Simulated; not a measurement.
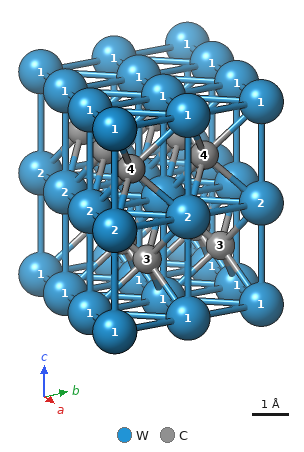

This is the input geometry for a relaxation of crystalline WC (a generated structure, set up in P6_3/mmc). The picture is a ball-and-stick view of the cell of the calculation, repeated 3 × 2 × 1 with one cell outlined, seen slightly off an axis.

Case: N → C, Ta → W on all its sites, cell and atoms relaxed.

Method: DFT PBE, scalar-relativistic, plane waves, PAW.

The input:
```yaml
crystal:
  lattice:
    - [2.8930178185, 0.0, 0.0]
    - [-1.4465089093, 2.5054269244, 0.0]
    - [0.0, 0.0, 5.8660127797]
  atoms:
    - { symbol: W, position: [0.0, 0.0, 0.0] }
    - { symbol: W, position: [0.0, 0.0, 0.5] }
    - { symbol: C, position: [0.3333333333, 0.6666666667, 0.25] }
    - { symbol: C, position: [0.6666666667, 0.3333333333, 0.75] }
basis:
  ecutwfc: 420
kpoints:
  mp_grid: { grid: [18, 18, 8] }
hamiltonian:
  xc: pbe
scf:
  occupations: { method: gaussian, width: 0.1 }
output:
  forces: true
  stress: true
  eigenvalues: true
relax:
  adjacent_minimum: "off"
  f_tol: 0.01
  max_steps: 60
  cell: { stress_tol: 0.1 }
```

Launched with:
```bash
dft run input.yaml --threads 1 --pin off --max-ram 2560MiB --backend cpu --events-out ev --progress --plain --runs-dir out
```

> Where does the relaxation end?

The energy falls by 10.3 meV per atom in 3 accepted moves (5 points after the start). All forces vanish by symmetry, so only the cell relaxes. Pressure: −2.18 GPa at the start and 0.01 GPa at the end. The line search rejected the trial step at point 1 of the run, counted from 0. The SCF was repeated once at an unchanged geometry on a basis and grid sized afresh for the cell, which shifted the energy by less than 0.05 meV per atom at most. No atom moves by more than 0.005 Å relative to the cell. The volume changes by −0.3 %, with a = b 2.893 → 2.917 Å (+0.8 %), c 5.866 → 5.752 Å (−1.9 %). Some distances before and after: W1–W2 2.933 → 2.876 Å, W1–W1 2.893 → 2.917 Å, W1–C3 2.223 → 2.215 Å. The space group stays P6_3/mmc (No. 194).

The end point in the same view:

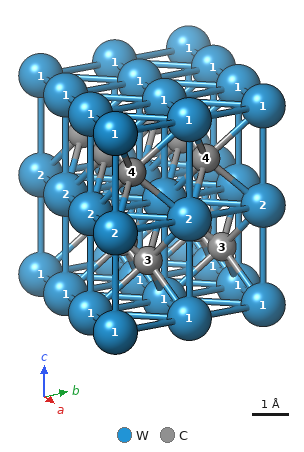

Timing: the PBE cell relaxation behind this (4 atoms in its input) needed 26 s of wall time on one thread of Intel Xeon 6975P-C (Granite Rapids), with a peak memory of 0.49 GiB. The host was shared, and the program was a development build.
